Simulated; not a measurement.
**LuTi9O20 (cell with a defect): density, localisation and related maps**

```xyz
30
Lattice="-5.6532 1.8844 -4.7792 -1.8844 -5.6532 4.7792 1.8844 5.6532 4.7792" Properties=species:S:1:pos:R:3 pbc="T T T"
Lu   -1.8844    1.8844    4.7792
Ti    1.8523    5.6402    4.7518
Ti   -3.7367    3.7818   -0.0274
Ti   -3.7818    0.0321    0.0274
Ti   -1.8714   -1.9165    4.8065
Ti   -3.7867    1.9164    2.3526
Ti   -1.9165   -0.0179    7.2057
Ti    0.0179    1.8523    2.3526
Ti   -5.6532    0.0000   -2.3896
Ti   -3.7367   -1.8666    2.4266
O    -3.8940    2.0100    4.2619
O    -1.8970    0.0247   -0.3763
O     0.1252    1.7587    4.2619
O    -5.6532    0.0000   -0.3707
O    -3.7562   -1.9091    4.4029
O    -3.8172    0.0614    2.0681
O     0.0484    3.7075    2.0682
O    -5.5751    1.8517   -2.8314
O    -3.8468    3.8015    1.9478
O    -3.7688   -3.7688    2.1888
O    -3.7441    1.8970    0.3763
O    -2.0100   -0.1252    5.2964
O    -1.9091   -3.7814    5.1554
O    -3.7688    5.6532    0.3707
O    -3.6431   -1.7592    0.5173
O    -1.8844    1.8844    2.5904
O    -0.0613   -0.0484    7.4902
O    -5.5919   -1.8360    2.7110
O    -1.9171    5.5751    2.8314
O    -1.8517   -1.8063    2.8314
```

Spin-polarised.

Level of theory: DFT PBEsol, scalar-relativistic, plane waves, PAW.

In a PAW calculation such maps are meaningful between the atoms, not at the nuclei.

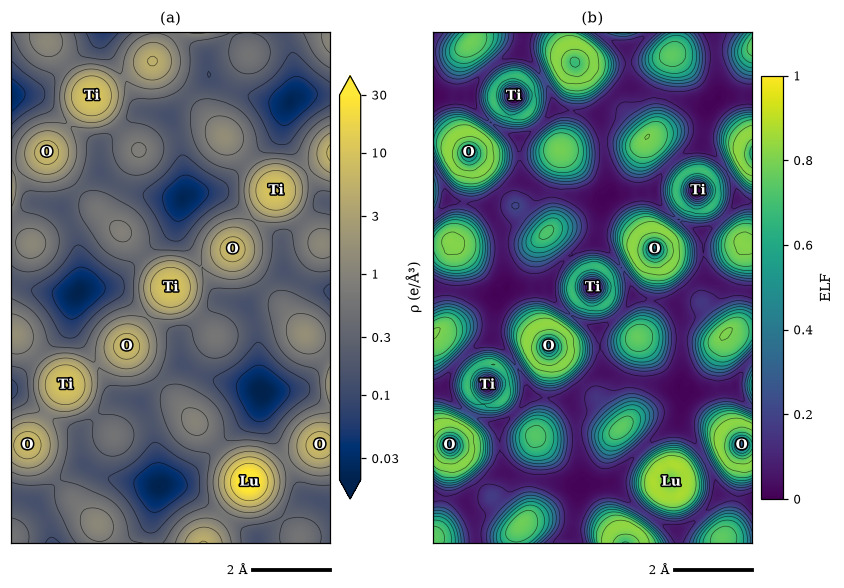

Figure 1. (a) valence charge density (pseudo); (b) electron localisation function on the (110) plane of the calculation cell.

Question: Interpret the plot.

Answer: The section cuts through Lu, Ti and O sites.
Atoms just off the plane (Ti, 0.9 Å away and O, 0.3 Å away) can leave unmarked features too.
Ti–O (1.86 Å): ρ at the midpoint is about 0.91 e/Å³; the ELF peaks at about 0.85 in the valence shell of O, 0.6 Å from its nucleus, and is about 0.25 at the midpoint; no shared electron pair shows on this line.
Lu–O (2.08 Å): the density is about 0.69 e/Å³ at the midpoint; the ELF peaks at about 0.85 in the valence shell of O, 0.6 Å from its nucleus, and drops to about 0.15 between the two atoms (no shared electron pair shows on this line).
Ti–O (1.91 Å): the density is about 0.79 e/Å³ at the midpoint; the ELF peaks at about 0.85 in the valence shell of O, 0.6 Å from its nucleus, and is about 0.20 at the midpoint; no localised pair shows between them.
Between the atoms the lowest density in this plane is 0.02 e/Å³.
The features right at Lu and Ti lie inside the PAW spheres, where the map follows smoothed inner orbitals and isn't to be read closely.

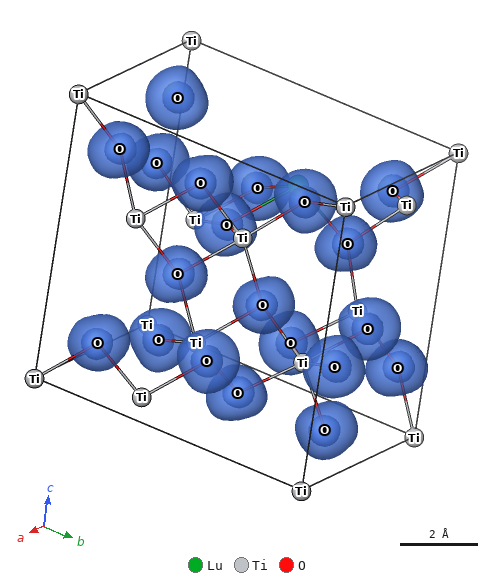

Figure 2. Isosurface of the ELF at 0.75 (blue), seen slightly off an axis. Only the valence region is drawn (cores and ρ < 0.01 e/Å³ removed). Sticks mark near contacts.

Question: Where are the electrons localised?

Answer: The ELF exceeds this value in 20 regions wrapped around O (the valence shell of each), counted in one cell of 30 atoms. Any copies at cell faces, edges or corners count once.

Question: Does the calculation make it a metal, or give it a gap?

Answer: It has no gap at the Fermi level in this calculation.

The PBEsol relaxation behind this (30 atoms in its input) took 2.8 min of wall time on 8 threads of Arm Neoverse V1, with a peak memory of 1.8 GiB. Command: `dft run input.yaml --threads 8 --pin off --max-ram 16384MiB --backend cpu --events-out ev --progress --plain --runs-dir out`. The host was shared, and the program was a development build.
